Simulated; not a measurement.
Consider ScCl$_{3}$.

Space group R-3; not relaxed (largest force 1.0 eV/Å); the calculation finds a residual pressure of about −3 GPa at this fixed cell.

```
CELL_PARAMETERS angstrom
6.38400 0.00000 0.00000
-3.19200 -5.52871 0.00000
0.00000 0.00000 -17.78000
ATOMIC_POSITIONS crystal
Sc 0.66667 0.33333 0.00003
Sc 0.33333 0.66667 0.33337
Sc 0.00000 0.00000 0.66670
Sc 0.33333 0.66667 0.99997
Sc 0.66667 0.33333 0.66663
Sc 0.00000 0.00000 0.33330
Cl 0.33337 0.00003 0.25133
Cl 0.66670 0.66670 0.91800
Cl 0.00003 0.33337 0.58467
Cl 0.66667 0.66663 0.25133
Cl 0.33333 0.99997 0.58467
Cl 0.00000 0.33330 0.91800
Cl 0.66663 0.66667 0.58467
Cl 0.99997 0.33333 0.25133
Cl 0.33330 0.00000 0.91800
Cl 0.33330 0.33330 0.08200
Cl 0.99997 0.66663 0.41533
Cl 0.66663 0.99997 0.74867
Cl 0.00000 0.66670 0.08200
Cl 0.66667 0.00003 0.41533
Cl 0.33333 0.33337 0.74867
Cl 0.66670 0.00000 0.08200
Cl 0.33337 0.33333 0.41533
Cl 0.00003 0.66667 0.74867
```

Computed with DFT PBE, scalar-relativistic, plane waves, PAW.

**What makes up the frontier states of this crystal?**

It is gapped, with a Kohn–Sham gap of 3.1 eV on the k-point mesh. The top of the valence band: Cl 3p (over 95 %) by Löwdin projection on a minimal orbital set; in space Cl over 95 % and Sc little. The bottom of the conduction band: Sc 3d (90 %) and Cl 3p (10 %) by Löwdin projection on a minimal orbital set; in space Sc about 65 % and Cl about 35 %. The two measures disagree here: the projection uses a minimal set of atomic orbitals, while the spatial cells share out diffuse density by volume.

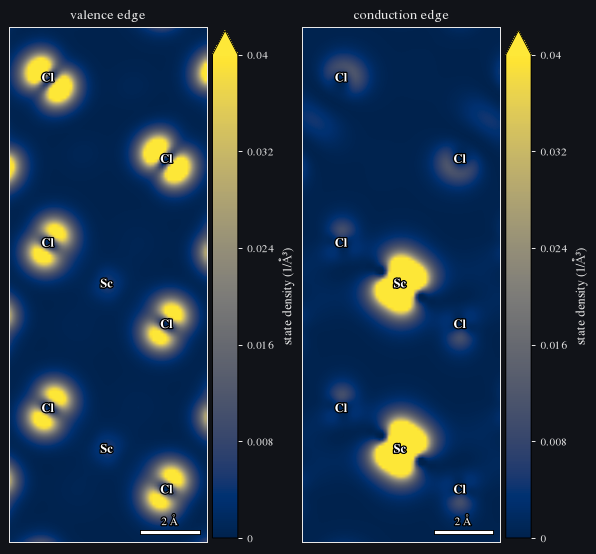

Computed densities of these states (windows −0.6 to 0.0 eV and +3.1 to +3.7 eV about the valence-band maximum) on the (100) plane of the conventional cell.

In a PAW calculation such maps are meaningful between the atoms, not at the nuclei.

The run took 27 s on 2 threads of Arm Neoverse N1, with other jobs on the host, peak memory 0.6 GiB.
